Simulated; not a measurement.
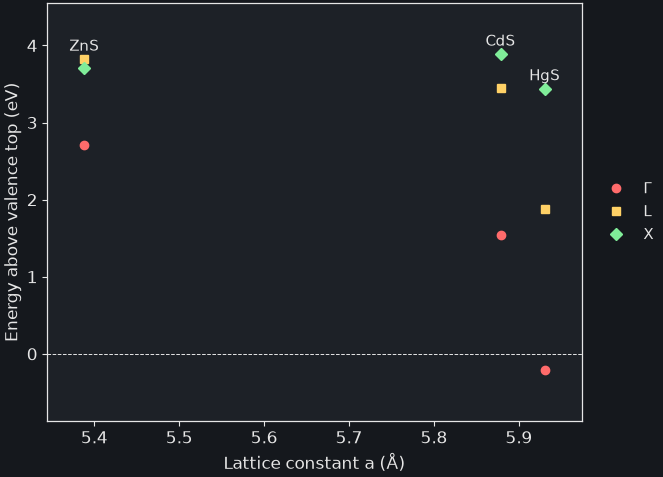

Lowest conduction level at each named k point, counted from the valence-band top at Γ, for three zincblende crystals against the lattice constant, each in a cell relaxed with r2SCAN. A negative value at Γ means that the s-like level, then filled, lies under the p-like triplet: the bands are inverted and there is no gap. All by the program with r2SCAN, without spin-orbit coupling, no moments; potentials: built-in PAW set.

> How does the value at Γ change from Zn to Hg?

ZnS 2.71, CdS 1.54 and HgS −0.21 eV: it falls at each step to the heavier element.

```
compound  a (Å)  k mesh  Γ (eV)  L (eV)  X (eV)
     ZnS  5.388   8×8×8    2.71    3.82    3.70
     CdS  5.878   8×8×8    1.54    3.44    3.89
     HgS  5.930   8×8×8   −0.21    1.88    3.44
```

The PAW data sets were made with another functional. LDA, GGA and most meta-GGA functionals understate gaps. The usual form of CdS is wurtzite, though both occur. HgS: spin-orbit coupling is left out, which matters for Hg. The usual form of HgS is cinnabar. Whether the bands of zincblende HgS are inverted is disputed; GW and measurements point to a positive gap.

Run times: 3 timed runs behind this (r2SCAN single point; inputs of 2 atoms) took 1.4 to 7.1 s of wall time each, on 2 to 4 threads of AMD EPYC 9R45 (Zen 5) or Arm Neoverse V2 (where recorded). Some hosts were shared with other jobs. The program was a development build.
